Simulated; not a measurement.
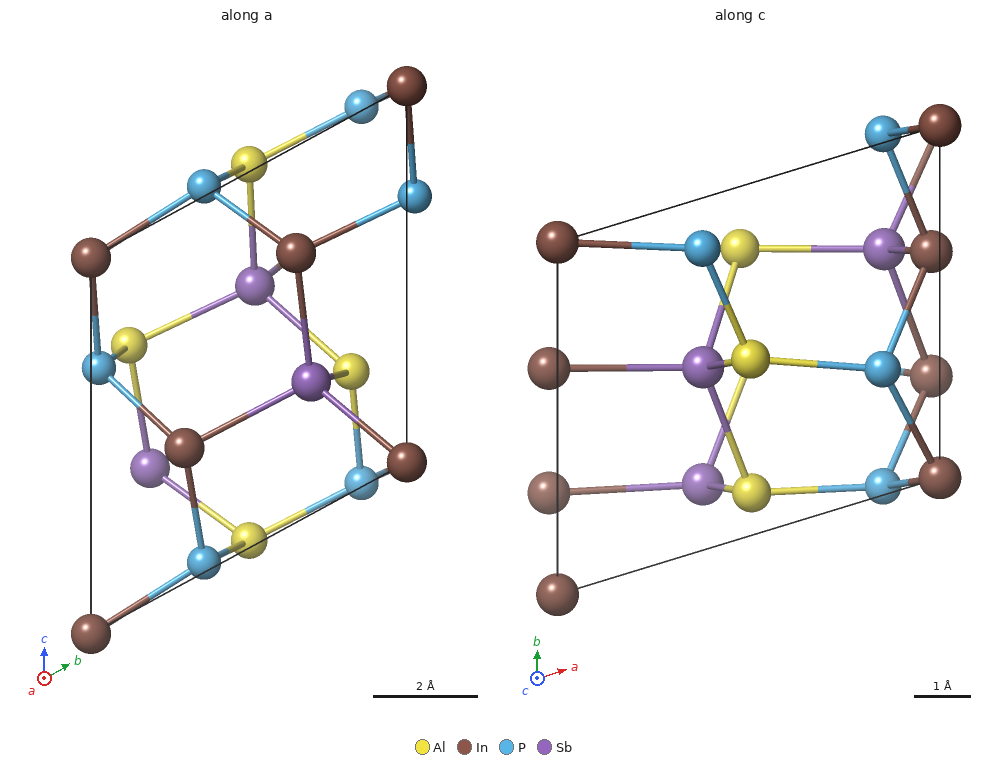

A ball-and-stick rendering, viewed along the a axis and along the c axis. The unit cell is drawn as a box.

AlInSbP, a = 7.32 Å, b = 7.35 Å, c = 7.35 Å, α = 60.05°, β = 80.42°, γ = 70.56°.

All computed values are from DFT PBEsol, scalar-relativistic, plane waves, PAW. Settings: an energy cutoff of 420 eV, k-points about 0.17 Å⁻¹ apart, Gaussian smearing of 0.01 eV, no spin polarisation.

**Is it conducting or gapped at this level?**

A semiconductor at this level, with a gap of 0.63 eV.

**What is the computed pressure?**

The computed pressure is 0.0 GPa, close to zero.

The model was built from a structure listed in the Materials Project, with elements exchanged, so it need not be a known form of the compound. Earlier steps of the study, as a rule a relaxation of our own, may have changed the cell and positions, so they can lie some per cent off the listed ones. It was the input of a calculation with the program.

Time and hardware: the run behind this (12 atoms in its input, 3 SCF iterations) took 4 min of wall time on 2 threads of Intel Xeon Platinum 8488C (Sapphire Rapids), with a peak memory of 1.8 GiB. The host was shared with other jobs. The program was a development build.
